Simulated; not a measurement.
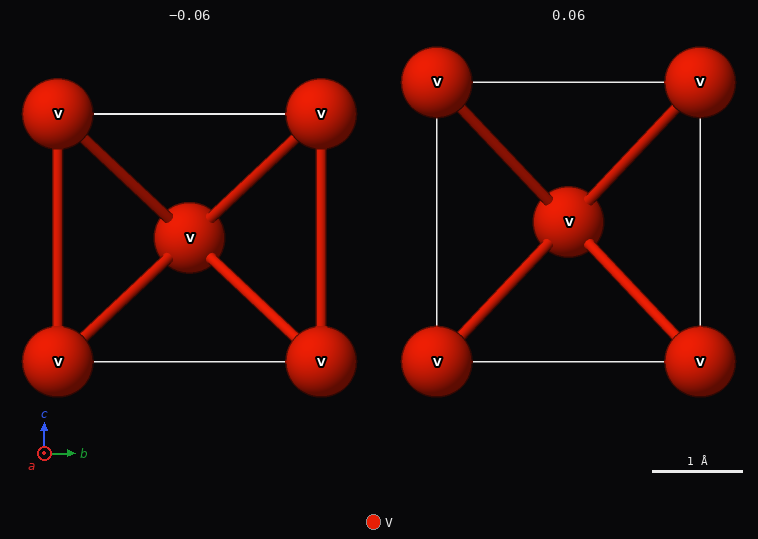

A crystal of V (set up in Im-3m), under strain along c alone (the other axes held, atoms fixed by symmetry), with energies (extrapolated to zero smearing) counted from the relaxed crystal, which is the row at zero. The picture shows the first and the last member. The picture is a ball-and-stick view of the cell of the calculation, seen along the a axis.

Computed with an electronic-structure code: DFT PBEsol, scalar-relativistic, plane waves, PAW. Settings: plane-wave cutoff 420 eV; k-point mesh 14 × 14 × 14; occupations gaussian; smearing width 0.1 eV; no spin polarisation.

```csv
strain,energy (meV/atom),a (Å),c (Å)
−0.06,47.88,2.959,2.781
−0.04,?,?,?
−0.02,4.85,2.959,2.900
0.0,0.00,2.959,2.959
0.02,5.19,2.959,3.018
0.04,18.99,2.959,3.077
0.06,39.77,2.959,3.136
```

Question: Estimate the missing row from the others, and compare with the calculation.

Answer: A parabola through three neighbouring rows (−0.06, −0.02, 0.0) gives, with Lagrange weights, (0.3333)(47.88) + (1.0000)(4.85) + (−0.3333)(0.00) = 20.81 meV/atom. The calculation gives 20.69 meV/atom (a = 2.959 Å, c = 2.841 Å). The estimate is 0.12 meV/atom too high. From the first member to the last: V–V 2.781 → 3.136 Å, V–V 2.512 → 2.615 Å.

The whole series:

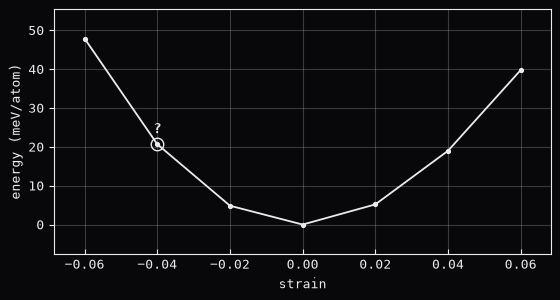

Run times: 7 of the runs behind this (PBEsol single point; inputs of 2 atoms) needed 4.2 to 11 s of wall time each (median 9.6 s), on one thread (processor not recorded). Launch command: `dft run input.yaml --threads 1 --pin off --max-ram 1331MiB --backend cpu --events-out ev --progress --plain --runs-dir out`. The program was a development build.
